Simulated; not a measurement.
CdH₂O₂

The calculation's input:

```
crystal:
  lattice:
    - [3.5155259648, 0.0, 0.0]
    - [-1.7577629824, 3.0445347931, 0.0]
    - [0.0, 0.0, 4.64297929]
  atoms:
    - { symbol: Cd, position: [0.0, 0.0, 0.0] }
    - { symbol: H, position: [0.66666667, 0.33333333, 0.55096072] }
    - { symbol: H, position: [0.33333333, 0.66666667, 0.44903928] }
    - { symbol: O, position: [0.66666667, 0.33333333, 0.759372] }
    - { symbol: O, position: [0.33333333, 0.66666667, 0.240628] }
basis:
  ecutwfc: 420
kpoints:
  mp_grid: { grid: [9, 9, 6] }
hamiltonian:
  xc: pbe
  dispersion: d3bj
scf:
  occupations: { method: gaussian, width: 0.02 }
output:
  forces: true
  stress: true
  eigenvalues: true
  write_density: true
  write_potential: true
  elf: true
  volumetric_format: npy
relax:
  adjacent_minimum: "off"
  f_tol: 0.005
  max_steps: 80
  cell: { stress_tol: 0.05 }
```

Run with:

```sh
dft run input.yaml --threads 4 --pin off --max-ram 9216MiB --backend cpu --events-out ev --progress --plain --runs-dir out
```

Below, planes, directions and counts refer to the conventional cell (a = 3.55 Å, b = 3.55 Å, c = 4.60 Å, α = 90.00°, β = 90.00°, γ = 120.00°).

The fields are those of the relaxed geometry.

Space group P-3m1; a structure from a database of computed crystals, not necessarily the ambient phase.

Theory: DFT PBE+D3(BJ), scalar-relativistic, plane waves, PAW.

> What will maps of the valence pseudo-density and electron localisation function show?

O–H (0.97 Å): ρ is about 3.7 e/Å³ halfway; the ELF climbs to about 1 towards the hydrogen, as it does in any bond to H: an ordinary covalent bond to hydrogen.
Cd–O (2.33 Å): ρ is about 0.37 e/Å³ halfway; the ELF peaks at about 0.85 in the valence shell of O, 0.6 Å from its nucleus, and drops to about 0.10 between the two atoms; no shared electron pair shows on this line.

> Metal or insulator at this level of theory?

It is gapped, with a Kohn–Sham gap of 1.7 eV on the k-point mesh (the band edges may lie off the mesh, which would make the gap smaller).

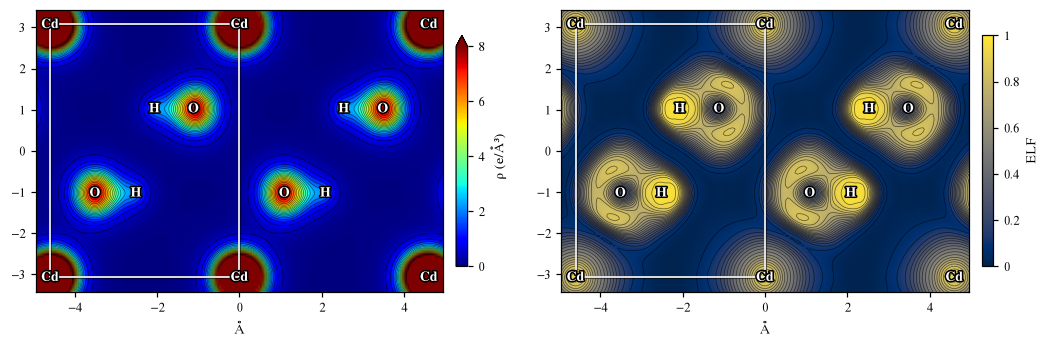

Computed valence pseudo-density and electron localisation function on the (110) plane of the conventional cell, in this order. 

In a PAW calculation such maps are meaningful between the atoms, not at the nuclei.

The PBE+D3(BJ) cell relaxation behind this (5 atoms in its input) needed 11 s of wall time on 4 threads (processor not recorded). The program was a development build.
